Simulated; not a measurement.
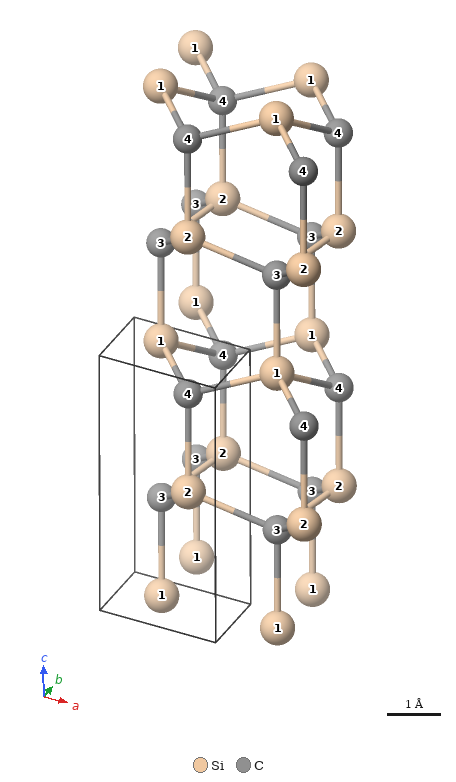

Fig. 1: The structure as given in the input (ball-and-stick view of the cell of the calculation, repeated 2 × 2 × 2, seen slightly off an axis; atoms are numbered from 1 in the order of the input). An atom can appear more than once, as a periodic image.

Band-structure calculation of SiC

The run: band-structure calculation of SiC (P1, 4 atoms in the cell). Method and program: DFT, PBEsol, all-electron LAPW, scalar-relativistic, no spin polarisation.

The structure derives from an entry of the Crystallography Open Database. It belongs to a series of runs on one base structure; here: equal xy, yz and zx shear strains of -3 %. Figures and captions count atoms from 1; the log counts them from 0 in places.

Log
```
LAPW: plane waves up to 9.933 Å⁻¹, error target 1.0e-3 eV per atom; small_component_spin mean_spin; C in spheres of 0.850 Å, 6 of its electrons in bands, Dirac shells []; Si in spheres of 0.974 Å, 12 of its electrons in bands, Dirac shells [] (how accurate: hamiltonian.pseudopotentials.lapw.basis_error, Limitations)
Engine: dft, aarch64-unknown-linux-gnu
Pseudopotentials: kind: all_electron
Pseudopotential: Si, LAPW, valence charge 12, lapw/all_electron/scalar/gaussian/Si, Koelling and Harmon's equation, gaussian nucleus
Pseudopotential: C, LAPW, valence charge 6, lapw/all_electron/scalar/gaussian/C, Koelling and Harmon's equation, gaussian nucleus
Functional definition: PBEsol
  exchange = pbesol_x
  correlation = pbesol_c
Crystal: 4 atoms, lattice volume = 41.336 Å³
Basis set: ecut = 375.9240920692897 eV, 683 PW (Γ), exchange–correlation at level 2
Bands: 22, of which v1, the nominal top of the filled ones, is band 18 counted from 1 (17 counted from 0)
Symmetry: 1 space group operations
Space group: P1 (ITA 1), of the structure as read, at distance tolerance 3.5e-5 Å
k-points: 901 of 1800 (time reversal used)
Non-local potential: Si, projectors of the file, none
Non-local potential: C, projectors of the file, none
Initial density: superposition of atomic densities (chi_scale 0.1, normalization cell, long waves kept (reshape's long-wave potential 0.00 eV rms))
Initial wavefunctions: plane waves of lowest kinetic energy (no species holds an atomic orbital)
Functional: x = pbesol(κ = 0.804, μ = 0.12345679012345678), c = pbesol(β = 0.046)
iter 1 solved again at ethr=2.74e-2 eV; its pass at ethr=1.00e-1 eV (dr2=9.87e0 eV) is discarded
SCF iter   1: F=—  HF=-17825.838959 eV  |F-HF|=—  |Δ(HF+E_count)|=         —  Δρ=1.42e-1  dr2=9.88e0  ethr=2.74e-2  ⟨swp⟩=2.0  Hψ=138728  notcnv=0
preconditioner: auto → Resta (q_TF=auto, 2.666 Å⁻¹)  ε∞=4.3  [insulator: Δε(μ)=4.258 eV  Ē_g=12.802 eV  σ=0.080 eV  W_gap=1.00  n_scr=18 (ndim 8)  ℏωp=23.1 eV  f_vac=0.000  D(μ)=0.00/eV (n_scr^D=0)  ε∞_Penn≈4.3]
iter 2 solved again at ethr=2.67e-3 eV; its pass at ethr=2.74e-2 eV (dr2=9.63e-1 eV) is discarded
SCF iter   2: F=—  HF=-17822.347418 eV  |F-HF|=—  |Δ(HF+E_count)|=    3.49e0  Δρ=4.70e-2  dr2=9.58e-1  ethr=2.67e-3  ⟨swp⟩=2.0  Hψ=101850  notcnv=0
SCF iter   3: F=—  HF=-17822.140850 eV  |F-HF|=—  |Δ(HF+E_count)|=         —  Δρ=2.19e-2  dr2=2.02e-1  ethr=2.66e-3  ⟨swp⟩=2.0  Hψ=53159  notcnv=0
the basis was enlarged: its passes take 398.2 KiB over the memory plan, 1 of 1 planned eigensolver slots
SCF iter   4: F=—  HF=-17822.097816 eV  |F-HF|=—  |Δ(HF+E_count)|=   4.30e-2  Δρ=2.76e-3  dr2=2.68e-3  ethr=5.61e-4  ⟨swp⟩=3.0  Hψ=56843  notcnv=0
SCF iter   5: F=—  HF=-17822.098072 eV  |F-HF|=—  |Δ(HF+E_count)|=   2.56e-4  Δρ=6.30e-4  dr2=1.40e-4  ethr=7.44e-6  ⟨swp⟩=2.1  Hψ=49700  notcnv=0
SCF iter   6: F=—  HF=-17822.098156 eV  |F-HF|=—  |Δ(HF+E_count)|=   8.46e-5  Δρ=1.88e-4  dr2=1.43e-5  ethr=3.89e-7  ⟨swp⟩=3.0  Hψ=52766  notcnv=0
SCF iter   7: F=—  HF=-17822.098152 eV  |F-HF|=—  |Δ(HF+E_count)|=   4.20e-6  Δρ=2.64e-5  dr2=2.19e-7  ethr=3.98e-8  ⟨swp⟩=3.0  Hψ=56716  notcnv=0
SCF iter   8: F=-17822.098152 eV  HF=-17822.098152 eV  |F-HF|=4.10e-9  |Δ(HF+E_count)|=   1.69e-7  Δρ=4.44e-6  dr2=5.66e-9  ethr=6.09e-10  ⟨swp⟩=3.0  Hψ=53424  notcnv=0
SCF 1 converged in 8 iterations: F = -17822.098152 eV  dr2 = 5.66e-9
```

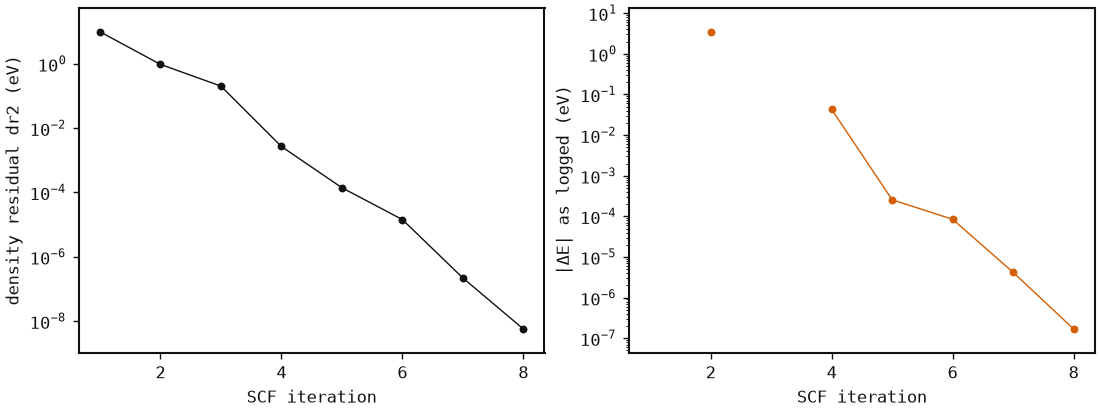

Fig. 2: Convergence of the self-consistent field: density residual dr2 and size of the energy change against the SCF iteration. The residual falls at every step.

```
NSCF: frozen V_eff on 41 k-points
SCF converged after 8 iterations
Free energy (F): -17822.098152 eV
Harris-Foulkes:  -17822.098152 eV  (|F-HF|=4.10e-9)
Internal energy: -17822.098152 eV  (E = F + TS)
E sigma→0 (E₀):  -17822.098152 eV
Entropy (-TS):   -0.000000 eV (-0.000 meV/atom)
Fermi energy:    12.135027 eV
--- Per-component energies (eV) ---
  E_band       = -2356.860932
  E_kinetic    = 17854.068036
  E_xc         = -1396.505961
  E_electrostatic = -34279.660227  (all electrons and nuclei)
  E_smearing   = -0.000000  (= −TS)
  E_closure    = 0.000000  (closes the sum)
  E_atoms      = -17790.356461  (free atoms, spherical and without spin; not in F)
  Σ components = -17822.098152   (vs F -17822.098152, Δ=0.00e0)
  Basis errors (estimates in eV, not in F): energy 5.3e-4 per atom: plane waves 5.1e-4 (3.2e-4 summed), levels above the bands 5.9e-35, relativity 1.6e-8, radial functions 2.9e-5, core shells 2.6e-12; eigenvalues (radial functions only) 2.5e-6; not estimated: angular momenta, meshes, grids; target (lapw.basis_error) 1.0e-3; muffin-tin radii C 0.850 Å, Si 0.974 Å
--- Forces (eV/Å), atoms counted from 1 ---
  atom   1  Si     0.51867105     0.22663439     0.78286455
  atom   2  Si    -0.09949506     0.18762137     0.74629538
  atom   3  C      0.16240088    -0.18744700    -0.74231809
  atom   4  C     -0.58157478    -0.22680678    -0.78681660
  max |Σ_I F_I| component: 2.52e-5 eV/Å
--- Stress (GPa, compression-positive) ---
        2.203763       7.245491       4.943994
        7.245491       2.207211       4.929690
        4.943994       4.929690      -2.818085
  P = ⅓ Tr σ = 0.5310 GPa (5.310 kbar)
--- Band table (eV; the first three rows and the last of 901) ---
  k-point 0: bands = ["-251.4963", "-251.4946", "-122.0258", "-122.0225", "-78.3257", "-78.3194", "-78.3024", "-78.3008", "-78.2940", "-78.2912", "-4.7372", "-1.1937", "2.2547", "9.3427", "9.5483", "10.6488", "10.7546", "11.0965", "15.5045", "16.9161", "17.2453", "17.7382"]
  k-point 1: bands = ["-251.4963", "-251.4946", "-122.0258", "-122.0225", "-78.3256", "-78.3194", "-78.3024", "-78.3008", "-78.2940", "-78.2912", "-4.6607", "-1.5174", "2.7052", "9.3838", "9.5878", "10.5010", "10.5938", "10.8344", "15.5723", "17.2350", "17.2689", "17.7640"]
  k-point 2: bands = ["-251.4963", "-251.4946", "-122.0258", "-122.0225", "-78.3256", "-78.3194", "-78.3024", "-78.3008", "-78.2940", "-78.2912", "-4.4325", "-2.1930", "3.7568", "9.4139", "9.5171", "9.7069", "10.4414", "10.6296", "15.7747", "17.3503", "17.5895", "17.8582"]
  k-point 900: bands = ["-251.4963", "-251.4946", "-122.0257", "-122.0224", "-78.3257", "-78.3194", "-78.3035", "-78.3013", "-78.2944", "-78.2925", "-1.6016", "0.3840", "3.0027", "4.5171", "5.6555", "7.0036", "8.5589", "9.0056", "13.8293", "14.8195", "17.4608", "18.3097"]
```

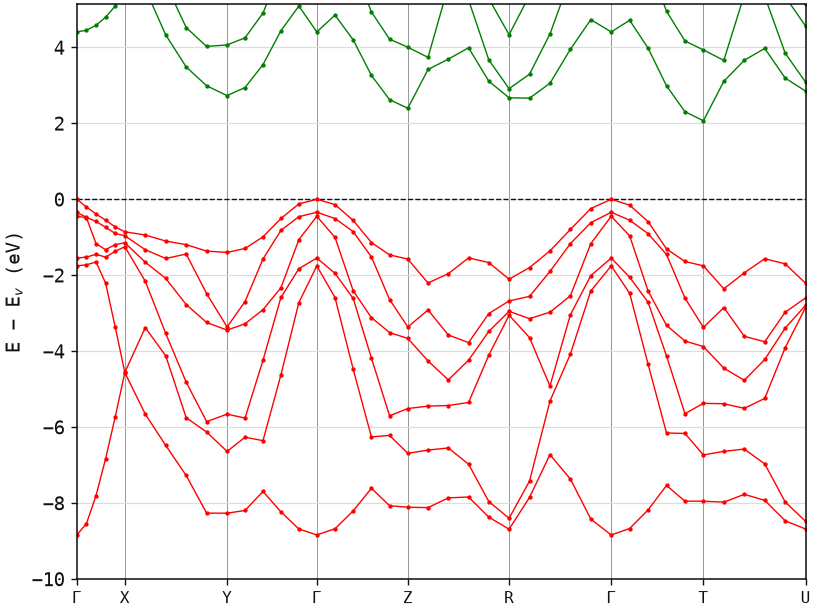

Fig. 3: Band structure along Γ–X–Y–Γ–Z–R–Γ–T–U, with energies from the valence-band top. There is a gap of 2.07 eV on this path, indirect, from Γ to T.

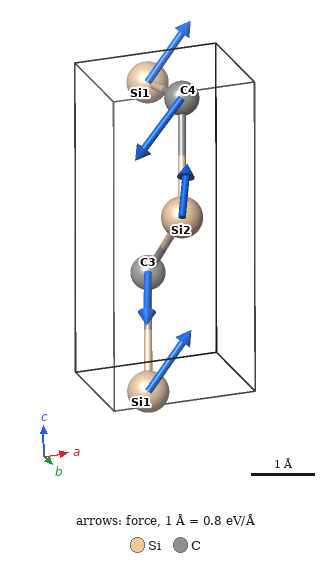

Fig. 4: Forces on the atoms as blue arrows (ball-and-stick view of the cell of the calculation, seen at an oblique angle; atoms are numbered from 1 in the order of the input). The largest act on C4 (1.00 eV/Å); Si1 (0.97 eV/Å); C3 (0.78 eV/Å); Si2 (0.78 eV/Å). The geometry is not a stationary point of this energy.

This output came from the following input.

Input
```yaml
crystal:
  lattice:
    - [3.0759982064, -0.0461399731, -0.0461399731]
    - [-1.577957492, 2.6869625754, -0.0168884023]
    - [-0.07572, -0.07572, 5.048]
  atoms:
    - { symbol: Si, position: [0.3333333333, 0.6666666667, 0.0] }
    - { symbol: Si, position: [0.6666666667, 0.3333333333, 0.5] }
    - { symbol: C, position: [0.3333333333, 0.6666666667, 0.385] }
    - { symbol: C, position: [0.6666666667, 0.3333333333, 0.885] }
kpoints:
  mp_grid: { grid: [15, 15, 8] }
  band_path:
    path:
      - [0.0, 0.0, 0.0]
      - [0.0, 0.0, 0.5]
      - [-0.5, 0.5, 0.0]
      - [0.0, 0.0, 0.0]
      - [0.0, -0.5, 0.0]
      - [-0.5, 0.0, 0.5]
      - [0.0, 0.0, 0.0]
      - [-0.5, 0.0, 0.0]
      - [0.0, -0.5, 0.5]
    npoints: 5
scf:
  occupations: { method: fermi_dirac, width: 0.08 }
hamiltonian:
  xc: pbesol
  pseudopotentials: { kind: all_electron, lapw: { basis_error: 0.001 } }
output:
  forces: true
  stress: true
  eigenvalues: true
```

Command:
```bash
dft run input.yaml --threads 1 --pin off --max-ram 6144MiB --backend cpu --events-out ev --progress --plain --runs-dir out
```

Key numbers

```json
{"quantity": "outcome", "value": "converged"}
{"quantity": "space group (tolerance 0.01 Å)", "value": "P1 (1)"}
{"quantity": "electrons in bands", "value": "36"}
{"quantity": "free energy", "value": "−17822.0982 eV"}
{"quantity": "Fermi energy", "value": "12.135 eV"}
{"quantity": "pressure", "value": "0.53 GPa"}
{"quantity": "electronic character", "value": "gap of 2.07 eV"}
{"quantity": "largest force (length of the vector)", "value": "1.004 eV/Å"}
{"quantity": "hardware", "value": "1 thread of Arm Neoverse V2, 24 GiB of memory available, shared host"}
{"quantity": "wall time", "value": "7.4 min"}
{"quantity": "peak memory", "value": "2.3 GiB"}
```
